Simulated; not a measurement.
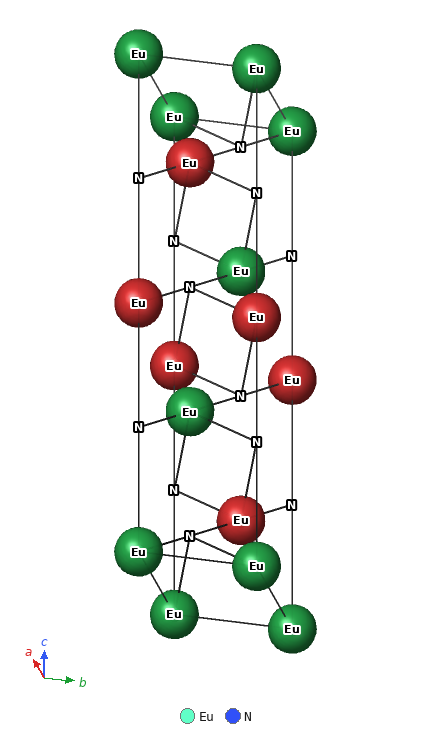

*EuN. Isosurfaces of the spin density (up minus down) at +0.8 (green) and −0.8 e/Å³ (red), seen at an oblique angle. Sticks mark near contacts.*

Space group Fm-3m; no Hubbard U on the f states and no spin–orbit coupling; spin-polarised.

All numbers below come from DFT, LDA, PAW with the program's default frozen-core files, scalar-relativistic.

Describe the spin distribution.

Answer. The spin density sits on Eu: +6.1 μB (×3) and −6.1 μB (×3) in one cell of 12 atoms: antiferromagnetic in this solution, which needn't be the ground state, with some nearest magnetic neighbours parallel and some opposed. The cell of the calculation (4 atoms) carries 0.0 μB of net spin moment.

Time and hardware: a run of the calculation behind this (4 atoms in its input) took 2.5 min of wall time on 2 threads of Arm Neoverse V1, with a peak memory of 1.9 GiB. The host was shared, and the program was a development build.
